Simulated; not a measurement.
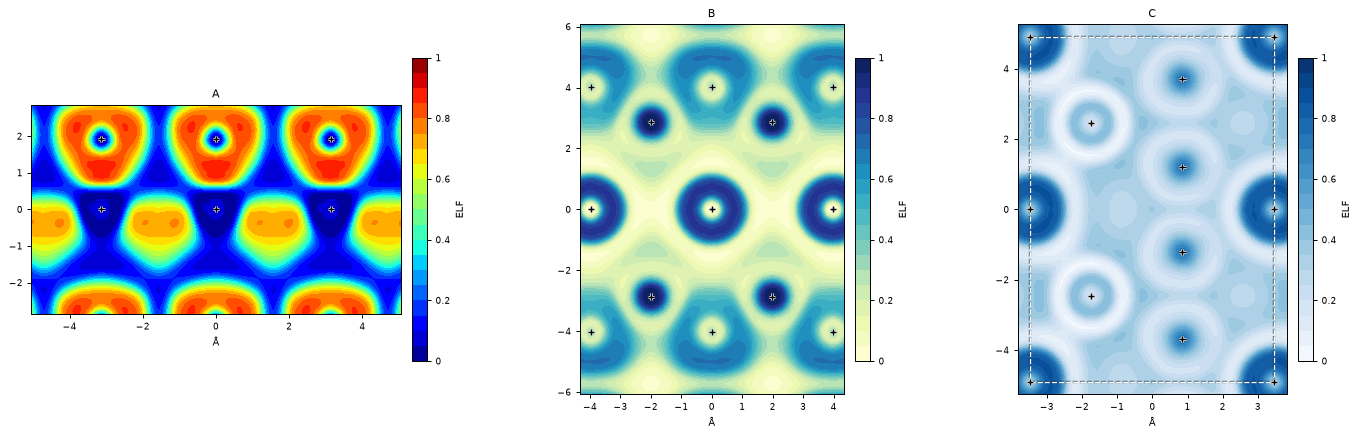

The electron localisation function of 3 systems, each on a plane through atoms (crosses mark nuclei in the plane).

These are results of an electronic-structure code, DFT PBE, scalar-relativistic, plane waves, PAW, not measurements.

System 1: AlN, the (010) plane of the conventional cell. Space group P6₃mc.

```
CELL_PARAMETERS angstrom
3.13025 0.00000 0.00000
-1.56512 2.71087 0.00000
0.00000 0.00000 5.01799
ATOMIC_POSITIONS crystal
Al 0.33333 0.66667 0.99923
Al 0.66667 0.33333 0.49923
N 0.33333 0.66667 0.38077
N 0.66667 0.33333 0.88077
```

System 2: YMgNi$_{4}$, the (011) plane of the conventional cell. Space group F-43m; a structure from a database of computed crystals, not necessarily the ambient phase; computed pressure about 4 GPa in this cell; computed without spin polarisation.

```
Y Mg Ni
1.0
     6.94248    0.00000    0.00000
     0.00000    0.00000   -6.94248
     0.00000    6.94248    0.00000
Y Mg Ni
4 4 16
Direct
  0.50000 0.50000 0.00000
  0.00000 0.50000 0.50000
  0.00000 0.00000 0.00000
  0.50000 0.00000 0.50000
  0.25000 0.75000 0.25000
  0.75000 0.75000 0.75000
  0.75000 0.25000 0.25000
  0.25000 0.25000 0.75000
  0.62345 0.87655 0.12345
  0.12345 0.87655 0.62345
  0.12345 0.37655 0.12345
  0.62345 0.37655 0.62345
  0.87655 0.87655 0.37655
  0.37655 0.87655 0.87655
  0.37655 0.37655 0.37655
  0.87655 0.37655 0.87655
  0.62345 0.62345 0.37655
  0.12345 0.62345 0.87655
  0.12345 0.12345 0.37655
  0.62345 0.12345 0.87655
  0.87655 0.62345 0.12345
  0.37655 0.62345 0.62345
  0.37655 0.12345 0.12345
  0.87655 0.12345 0.62345
```

System 3: SrCo$_{2}$As$_{2}$, the (100) plane of the conventional cell. Space group I4/mmm; a structure from a database of computed crystals, not necessarily the ambient phase; not relaxed (largest force 0.6 eV/Å); computed pressure about 2 GPa in this cell; spin-polarised.

```yaml
crystal:
  lattice:
    - [3.98151, 0.00000, 0.00000]
    - [0.00000, 3.98151, 0.00000]
    - [0.00000, 0.00000, 11.44873]
  atoms:
    - { symbol: Sr, position: [0.00000, 0.00000, 0.00000] }
    - { symbol: Sr, position: [0.50000, 0.50000, 0.50000] }
    - { symbol: Co, position: [0.00000, 0.50000, 0.25000] }
    - { symbol: Co, position: [0.50000, 0.00000, 0.75000] }
    - { symbol: Co, position: [0.50000, 0.00000, 0.25000] }
    - { symbol: Co, position: [0.00000, 0.50000, 0.75000] }
    - { symbol: As, position: [0.00000, 0.00000, 0.35135] }
    - { symbol: As, position: [0.50000, 0.50000, 0.85135] }
    - { symbol: As, position: [0.00000, 0.00000, 0.64865] }
    - { symbol: As, position: [0.50000, 0.50000, 0.14865] }
```

### Which map belongs to which system?

Panel A is system 1, AlN: the plane holds Al and N. Al–N (1.91 Å): the ELF peaks at about 0.90 in the valence shell of N, 0.7 Å from its nucleus, and is about 0.85 at the midpoint. Panel B is system 3, SrCo$_{2}$As$_{2}$: the plane holds Sr, Co and As. Co–As (2.30 Å): the ELF is about 0.45 at the midpoint. Panel C is system 2, YMgNi$_{4}$: the plane holds Y, Mg and Ni. Ni–Ni (2.42 Å): the ELF is about 0.25 at the midpoint; no shared electron pair shows on this line.

Wall time of the runs: PBE cell relaxation (4 atoms), 22 s on one thread of Arm Neoverse V2; PBE single point (2 runs, 5 to 6 atoms), 34 s to 3.3 min each on one thread of Arm Neoverse V1. Launch command: `dft run input.yaml --threads 1 --pin off --max-ram 2560MiB --backend cpu --events-out ev --progress --plain --runs-dir out`. This isn't a like-for-like benchmark. The hosts were shared, and the program was a development build.
